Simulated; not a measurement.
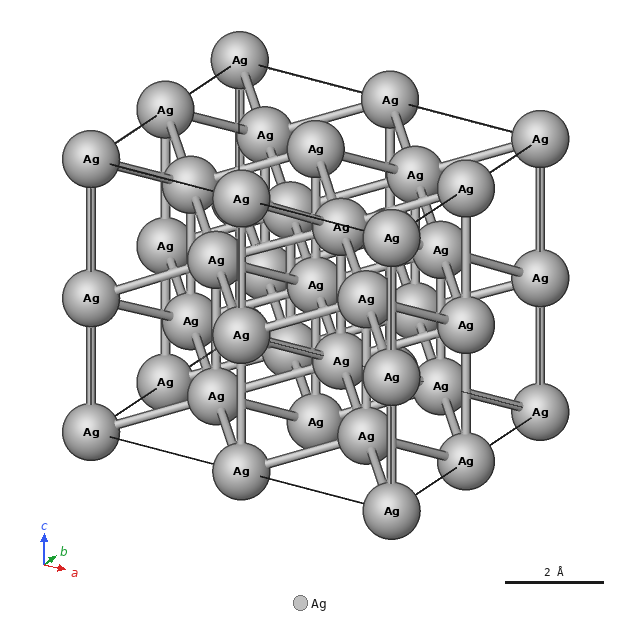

The image is a ball-and-stick drawing of a crystal, viewed slightly off an axis. The edges of the conventional unit cell are marked.

Ag, space group R3m (No. 160), a = 9.37 Å, b = 9.37 Å, c = 5.74 Å, α = 90.00°, β = 90.00°, γ = 120.00°.

Run with DFT r2SCAN, scalar-relativistic, plane waves, PAW and these settings: a plane-wave cutoff of 500 eV, k-points about 0.13 Å⁻¹ apart, Gaussian smearing of 0.15 eV, no spin polarisation.

### What is the electronic character?

No gap: in this calculation bands cross the Fermi level.

### Would the cell expand or shrink if it could?

The computed pressure is -3.5 GPa (stretched: it would shrink).

The structure comes from a structure listed in the Materials Project. The cell was then strained or its atoms displaced on purpose. A calculation with the program used it as input.

The r2SCAN single point behind this (8 atoms in its input) took 2.7 min of wall time on 2 threads of Intel Xeon Platinum 8259CL (Skylake/Cascade Lake), with a peak memory of 1.7 GiB. The host was shared with other jobs. The program was a development build.
